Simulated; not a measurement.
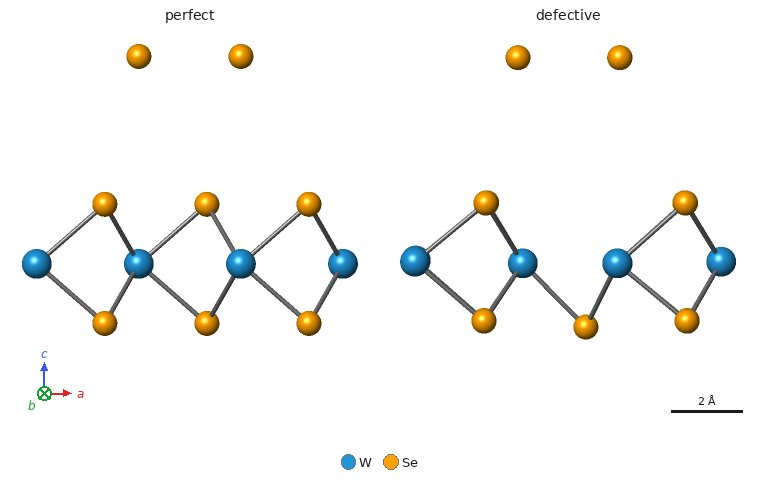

Left: perfect WSe$_{2}$. Right: the same region with one point defect, after relaxing the atoms in a supercell of 42 sites. A ball-and-stick model of the atoms within 5.4 Å of one point, in a slice 5.0 Å thick across the line of sight, seen along the b axis.

Level of theory: DFT PBE, scalar-relativistic, plane waves, PAW. Set-up: plane-wave cutoff 420 eV; k-point mesh 2 × 2 × 2; occupations gaussian; smearing width 0.01 eV; no spin polarisation. The cell is small and the k-mesh coarse, so the numbers are rough. A uniform background neutralises the charged cell. The axes drawn are those of the host's conventional cell.

Q: What kind of defect was made?

A: A selenium atom is taken out (a vacancy).

The charge state of the cell is +2.

Q: How does the lattice respond?

A: Around the empty Se site the host had 3 W at 2.55 Å; after relaxation the nearest atoms are 3 W at 2.43 Å. Of the host's atoms, a tungsten atom moves furthest from its site, by 0.15 Å.

Limits of the set-up: without a dispersion correction the spacing of layers or molecules that only dispersion holds together is unreliable.

Wall-clock times, where recorded: PBE single point (42 atoms), 29 s; PBE relaxation (41 atoms), 4.3 min. They ran on 4 threads of Arm Neoverse V2. This isn't a like-for-like benchmark. The machines were shared with other jobs. The program was a development build.
